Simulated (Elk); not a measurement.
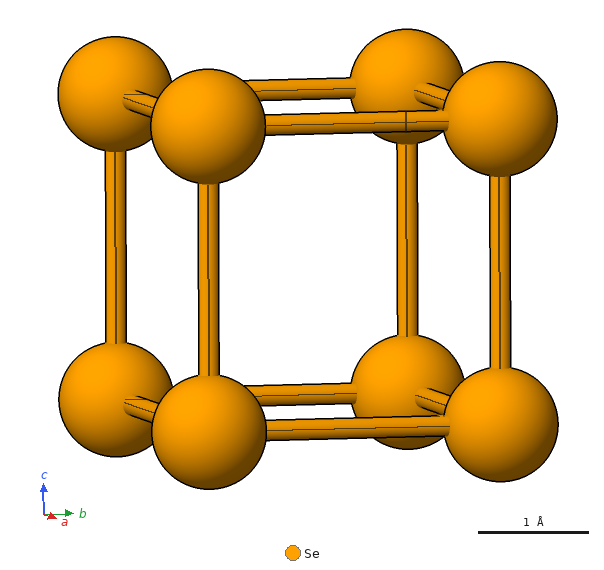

A ball-and-stick picture of a crystal structure, seen slightly off an axis. One unit cell is framed, with atoms on its boundary repeated.

The lattice constants are a = 2.81 Å, b = 2.81 Å, c = 2.81 Å, α = 90.57°, β = 90.57°, γ = 90.57°.

How many atoms belong to the cell?

Answer. 1 (selenium), counting shared atoms by their share.

Is the bonded network molecular, chain-like, layered or three-dimensional?

Answer. The bonds build a three-dimensional framework.

Identify the parent structure behind the distortion.

Answer. Strictly the space group is R-3m (No. 166, within 0.01 Å). It is a distorted form of a primitive cubic structure, space group Pm-3m (No. 221) within 0.25 Å: simple cubic (α-Po type).

The model was built from a structure listed in the Materials Project. The cell was then strained or its atoms displaced on purpose. It was run through Elk as a DFT input.

Cost: the Elk run behind this took 26 s on one thread of Arm Neoverse N1. The command was `OMP_NUM_THREADS=1 elk`. The host was shared with other jobs, which can slow a run.
